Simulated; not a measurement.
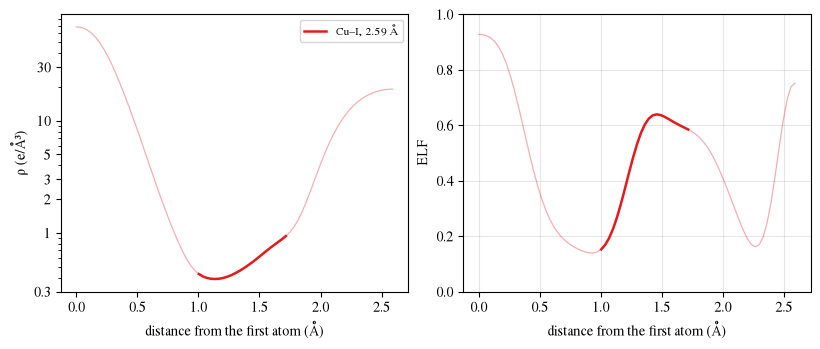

Figure. CuI. Valence electron density and ELF along straight lines between neighbouring atoms. Thin, pale parts lie inside the atomic spheres.

Space group Cmcm; a cell that goes back to a database of computed crystals (as listed there, or changed since), not necessarily the ambient phase; started from the database structure prototype, which need not be the ambient phase; computed without spin polarisation.

Method: DFT, PBE-D4, plane waves, PAW.

In a PAW calculation such maps are meaningful between the atoms, not at the nuclei.

```yaml
crystal:
  lattice:
    - [6.67958, 0.00000, 0.00000]
    - [0.00000, 7.02311, 0.00000]
    - [0.00000, 0.00000, 4.36538]
  atoms:
    - { symbol: Cu, position: [0.00000, 0.58692, 0.75000] }
    - { symbol: Cu, position: [0.50000, 0.08692, 0.75000] }
    - { symbol: Cu, position: [0.00000, 0.41308, 0.25000] }
    - { symbol: Cu, position: [0.50000, 0.91308, 0.25000] }
    - { symbol: I, position: [0.00000, 0.21462, 0.75000] }
    - { symbol: I, position: [0.50000, 0.71462, 0.75000] }
    - { symbol: I, position: [0.00000, 0.78538, 0.25000] }
    - { symbol: I, position: [0.50000, 0.28538, 0.25000] }
```

Question: What can be read from the curves?

Answer: Cu–I (2.59 Å): the density is about 0.43 e/Å³ at the midpoint, with its minimum of 0.39 e/Å³ about 1.1 Å from Cu; the ELF is about 0.55 at the midpoint.

The PBE-D4 relaxation behind this (4 atoms in its input) needed 44 s of wall time on 2 threads of Arm Neoverse V1, with a peak memory of 0.51 GiB. Command: `dft run input.yaml --threads 2 --pin off --max-ram 2211MiB --backend cpu --events-out ev --progress --plain --runs-dir out`. The host was shared, and the program was a development build.
